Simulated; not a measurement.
Input file:

```
crystal:
  lattice:
    - [4.976470242, 0.0, 0.0]
    - [-2.488235121, 4.3097496507, 0.0]
    - [0.0, 0.0, 3.972794]
  atoms:
    - { symbol: Co, position: [0.167472, 0.334944, 0.75] }
    - { symbol: Co, position: [0.665056, 0.832528, 0.75] }
    - { symbol: Co, position: [0.167472, 0.832528, 0.75] }
    - { symbol: Co, position: [0.832528, 0.665056, 0.25] }
    - { symbol: Co, position: [0.334944, 0.167472, 0.25] }
    - { symbol: Co, position: [0.832528, 0.167472, 0.25] }
    - { symbol: Si, position: [0.66666667, 0.33333333, 0.75] }
    - { symbol: Si, position: [0.33333333, 0.66666667, 0.25] }
basis:
  ecutwfc: 500
  fft_grid_basis: typed
kpoints:
  mp_grid: { grid: [9, 9, 8] }
hamiltonian:
  xc: pbe
  pseudopotentials: { kind: paw }
scf:
  occupations: { method: gaussian, width: 0.05 }
  n_extra_bands: 8
output:
  forces: true
  stress: false
  eigenvalues: true
  bader: false
  write_density: false
  volumetric_format: npy
  band_densities:
    - { e_range: [-0.25, 0.25] }
    - { e_range: [-1.2, 0.0] }
    - { e_range: [0.0, 1.2] }
    - { e_range: [-7.58, -5.04] }
    - { e_range: [-5.04, -2.52] }
    - { e_range: [-11.92, -8.09] }
  dos:
    e_range: [-30, 8]
    de: 0.02
    method: { smearing: { sigma: 0.03, scheme: gaussian } }
    projected: { site_lists: { Co: [Co], Si: [Si] } }
checkpoint:
  read: start.run
  write: ck
  compress: false
  write_wavefunctions: false
  write_every: 100000
```

Command:

```sh
dft run input.yaml --threads 2 --pin off --max-ram 4096MiB --backend cpu --events-out ev --progress --plain --runs-dir out
```

The picture shows the conventional cell (a = 4.98 Å, b = 4.98 Å, c = 3.97 Å, α = 90.00°, β = 90.00°, γ = 120.00°).

Space group P6_3/mmc; the calculation finds a residual pressure of about −4 GPa at this fixed cell; computed without spin polarisation. The cell comes from a database of computed structures, not from a measurement.

These are results of DFT PBE, scalar-relativistic, plane waves, PAW, not measurements.

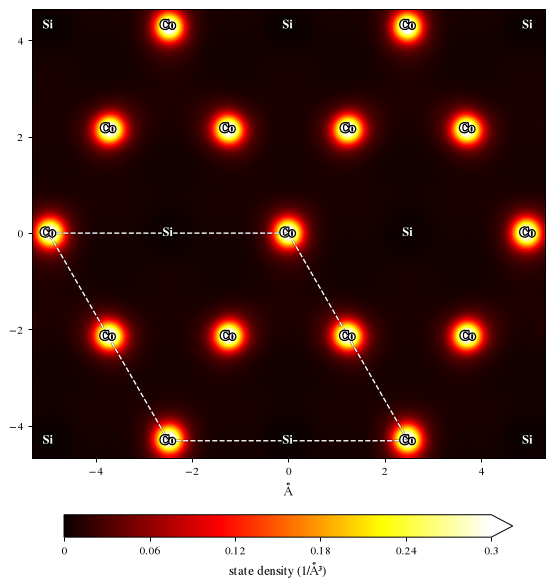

Co₃Si. Density of the Kohn–Sham states from −5.0 to −2.5 eV about the Fermi level (the middle third of the occupied valence band), scaled to one electron a cell: a map on the (001) plane of the conventional cell.

In a PAW calculation such maps are meaningful between the atoms, not at the nuclei.

What is the character of these states?

Löwdin projections on the PAW files' atomic orbitals give Co 3d (80 %) and Si 3p (15 %).
In space (atomic cells sized by Bader volumes) the density divides as Co about 85 % and Si about 15 %.

Run time: 18 s on 2 threads of Intel(R) Xeon(R) Platinum 8259CL CPU @ 2.50GHz (Skylake/Cascade Lake) (shared host), peak memory 0.7 GiB.
